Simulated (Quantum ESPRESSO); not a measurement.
**A series of single points on ZrS**

System: ZrS (2 atoms in the cell).
Method: Kohn-Sham DFT of a periodic cell, r2SCAN, SG15 PBE 1.2, no spin polarisation (Quantum ESPRESSO 7.5).

The 7 runs differ only in the geometry, by an even scaling of the cell at fixed fractional positions. The structure derives from an entry of the Crystallography Open Database.

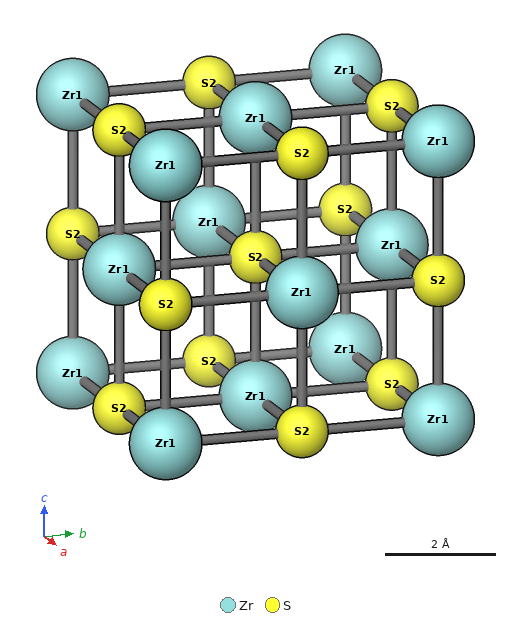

Figure 1. The structure of run 4 (ball-and-stick view of the cell 4 times as large as that of the calculation, set on its symmetry axes, seen slightly off an axis; atoms are numbered from 1 in the order of the input). An atom can appear more than once, as a periodic image.

### Input of run 4
```
&CONTROL
  calculation = 'scf'
  prefix = 'pwscf'
  outdir = './tmp'
  pseudo_dir = './pseudo'
  tprnfor = .true.
  tstress = .true.
  disk_io = 'nowf'
/
&SYSTEM
  ibrav = 0
  nat = 2
  ntyp = 2
  ecutwfc = 66
  nbnd = 15
  input_dft = 'r2scan'
  occupations = 'smearing'
  smearing = 'fd'
  degauss = 0.00367493
  nosym = .true.
  nr1 = 40
  nr2 = 40
  nr3 = 40
/
&ELECTRONS
  conv_thr = 1d-08
  electron_maxstep = 120
  mixing_beta = 0.5
/
ATOMIC_SPECIES
Zr    91.2240 Zr_ONCV_PBE-1.2.upf
S     32.0600 S_ONCV_PBE-1.2.upf
CELL_PARAMETERS angstrom
   0.0000000000    2.6250000000    2.6250000000
   2.6250000000    0.0000000000    2.6250000000
   2.6250000000    2.6250000000    0.0000000000
ATOMIC_POSITIONS crystal
Zr     0.0000000000    0.0000000000    0.0000000000
S      0.5000000000    0.5000000000    0.5000000000
K_POINTS automatic
7 7 7 0 0 0
```

Command:
```bash
OMP_NUM_THREADS=1 mpirun -n 2 pw.x -nk 2 -in pw.in > pw.out
```

Run 2 differs from it as follows:
```diff
-   0.0000000000    2.6250000000    2.6250000000
-   2.6250000000    0.0000000000    2.6250000000
-   2.6250000000    2.6250000000    0.0000000000
+   0.0000000000    2.5895226780    2.5895226780
+   2.5895226780    0.0000000000    2.5895226780
+   2.5895226780    2.5895226780    0.0000000000
```

### Results, with one run withheld

```tsv
run	volume per atom (Å³)	free energy per atom, from the lowest run given (meV)	pressure (GPa)
1	17.003	19.44	7.60
2	17.364	?	?
3	17.726	0.00	1.01
4	18.088	0.68	−1.79
5	18.450	7.33	−4.29
6	18.811	19.32	−6.52
7	19.173	36.10	−8.52
```

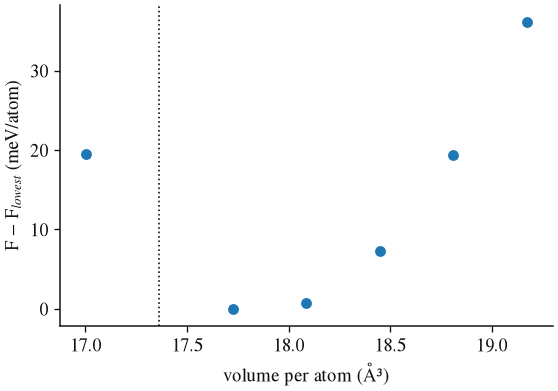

Figure 2. Free energy per atom of the runs given; the dotted line marks run 2.

What should run 2 give?

A cubic polynomial in V^(−2/3) (the Birch–Murnaghan form), fitted to the 6 runs given, misses them by at most 0.01 meV per atom. With x = V^(−2/3) − 0.14461 Å⁻², it reads F = 1.8968 − 2788.1 x + 8.1154e+05 x² + 1.3882e+06 x³ (meV per atom). At run 2 it gives 6.01 meV per atom, and the run itself gives 5.99. The slope of the fit gives a pressure −dF/dV of 4.25 GPa there, and the run prints 4.12 GPa. The two needn't agree exactly: the fit is approximate, and the printed stress carries an error of its own. The fit has its minimum at 17.867 Å³ per atom, where V d²F/dV² gives 140 GPa: the bulk modulus at this level, since symmetry fixes the shape and the positions.

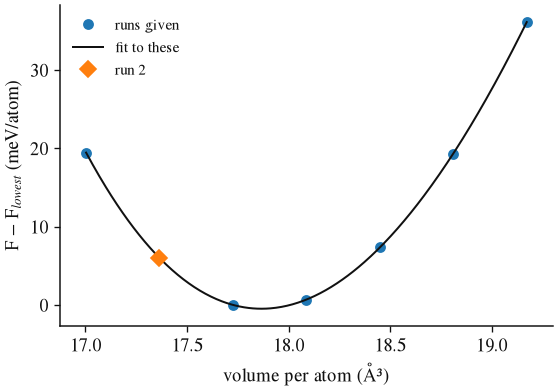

Figure 3. The fit and the withheld run.

### Some lines of the output (run 2)
```
[...]
     number of k points=   172  Fermi-Dirac smearing, width (Ry)=  0.0037
     total energy              =    -115.51135944 Ry
     total energy              =    -115.57142482 Ry
     total energy              =    -115.57702022 Ry
     total energy              =    -115.57805525 Ry
     total energy              =    -115.57813957 Ry
     total energy              =    -115.57814611 Ry
     total energy              =    -115.57814703 Ry
     total energy              =    -115.57814709 Ry
     the Fermi energy is    15.5379 ev
!    total energy              =    -115.57814710 Ry
     The total energy is F=E-TS. E is the sum of the following terms:
     Computing stress (Cartesian axis) and pressure
          total   stress  (Ry/bohr**3)                   (kbar)     P=       41.21
```

Notes: Further notes kept with the run: potentials made for another functional. Notes on the run: SCF correction compared to forces is large. Points of doubt noted for this run: coarse mesh; potentials made for another functional.

Timing: 7 timed runs behind this (r2SCAN single point; inputs of 2 atoms) needed 2.4 to 2.6 min of wall time each (median 2.5 min), on 2 MPI ranks of Arm Neoverse V2. The hosts were shared with other jobs, which can slow a run.
